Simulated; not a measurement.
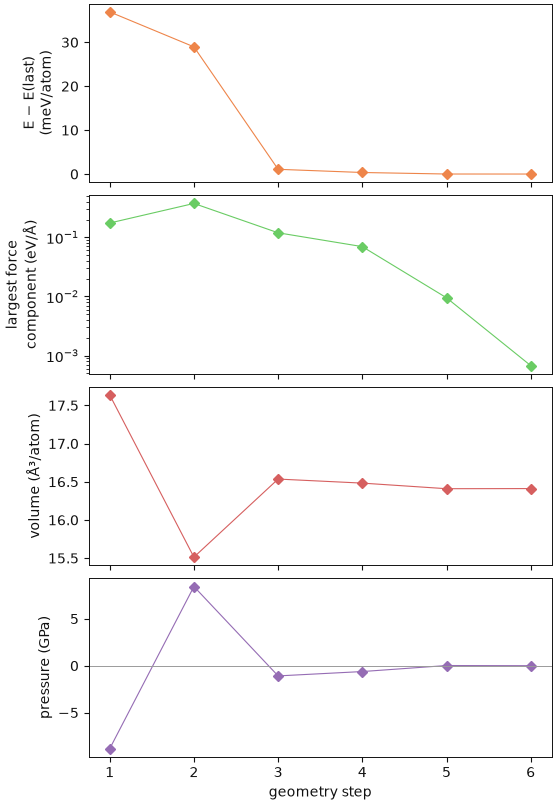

History of a geometry optimisation. Atoms and cell relax. A closing SCF on a freshly chosen basis isn't drawn.

- system: ZrCu (P2_1/m, 4 atoms in the cell)
- method: DFT LDA, scalar-relativistic, plane waves, PAW; cutoff 420 eV, 14×10×8 k-mesh, Gaussian smearing of 0.1 eV

> How did the optimisation end?

The optimisation met its thresholds at geometry 6, counting the start as the first. The energy fell by about 37 meV/atom from the first step to the last. The largest force component goes from about 0.17 eV/Å at the start to 7 × 10⁻⁴ eV/Å at the end, with a peak of 0.37 eV/Å at step 2.

> Was the starting cell too large or too small?

The volume shrinks from 17.6 to 16.4 Å³ per atom (−7 %), overshooting to 15.5 at step 2, as the pressure goes from −8.8 GPa to about 0 GPa. The start was expanded.

Time and hardware: the LDA cell relaxation behind this (4 atoms in its input) took 2.6 min (wall time) on one thread (processor not recorded). The program was a development build.
